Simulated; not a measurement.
```xyz
36
Lattice="-6.6162 0.0000 0.0000 0.0000 6.6162 0.0000 3.3081 -3.3081 -8.9654" Properties=species:S:1:pos:R:3 pbc="T T T"
Zr    0.0000    0.0000   -5.9770
Zr   -3.3081    3.3081   -2.9884
Zr    0.0000    0.0000    0.0000
Zr    0.0000    3.3081   -4.4827
Zr   -3.3081    0.0000   -1.4943
Zr   -3.3081    0.0000   -7.4711
Si   -3.3081    3.3081   -5.9770
Si    0.0000    0.0000   -2.9884
Si   -3.3081    3.3081    0.0000
Si   -3.3081    0.0000   -4.4827
Si    0.0000    3.3081   -1.4943
Si    0.0000    3.3081   -7.4711
O    -3.3081    2.0882   -7.0589
O     0.0000   -1.2198   -4.0704
O    -3.3081    2.0883   -1.0819
O    -2.0883    0.0000   -5.5646
O    -5.3963    3.3081   -2.5762
O     1.2198    3.3081   -8.5531
O    -4.5279    0.0000   -5.5646
O    -1.2198    3.3081   -2.5762
O    -1.2199    3.3081   -8.5531
O     0.0000    1.2199   -4.0704
O    -3.3081    4.5279   -1.0819
O    -3.3081   -2.0883   -7.0589
O    -4.5279    3.3081   -4.8950
O    -1.2199    0.0000   -1.9065
O    -1.2198    0.0000   -7.8835
O    -3.3081    1.2198   -3.4008
O     0.0000    4.5279   -0.4123
O     0.0000   -2.0882   -6.3892
O    -3.3081   -1.2198   -3.4008
O     0.0000    2.0882   -0.4123
O     0.0000    2.0883   -6.3892
O    -5.3964    0.0000   -1.9065
O     1.2198    0.0000   -7.8835
O    -2.0882    3.3081   -4.8950
```

Space group I4₁/amd; a cell that goes back to a database of computed crystals (as listed there, or changed since), not necessarily the ambient phase.

Theory: DFT PBEsol, scalar-relativistic, plane waves, PAW.

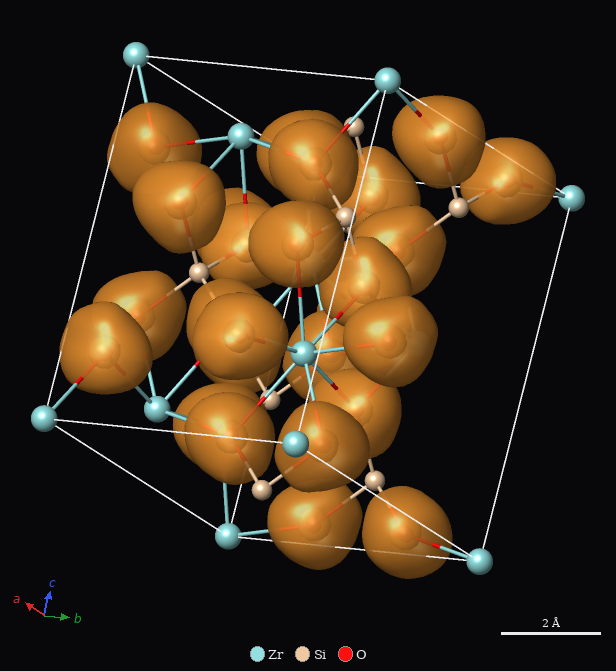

ZrSiO4. Isosurface of the electron localisation function at 0.65 (orange), seen at an oblique angle. Core shells and regions of very low density are left out. Sticks mark near contacts.

In a PAW calculation such maps are meaningful between the atoms, not at the nuclei.

### Describe the localisation domains.

The surface consists of 24 regions on O in which the atom's valence shell and bonds are merged, counted in one cell of 36 atoms. Any copies at cell faces, edges or corners count once.

Values along some short contacts:
Si–O (1.63 Å): the ELF peaks at about 0.85 between the atoms (a shared but strongly polarised pair). Zr–O (2.13 Å): the ELF peaks at about 0.85 in the valence shell of O, 0.6 Å from its nucleus, and drops to about 0.20 between the two atoms: no localised pair shows between them.

### Metal or insulator at this level of theory?

It is gapped, with a Kohn–Sham gap of 4.7 eV on the k-point mesh (the band edges may lie off the mesh, which would make the gap smaller).

Timing: the PBEsol single point behind this (36 atoms in its input) needed 3.7 s of wall time on 8 threads of Arm Neoverse V1, with a peak memory of 1.4 GiB. The command was `dft run input.yaml --threads 8 --pin off --max-ram 16384MiB --backend cpu --events-out ev --progress --plain --runs-dir out`. The host was shared, and the program was a development build.
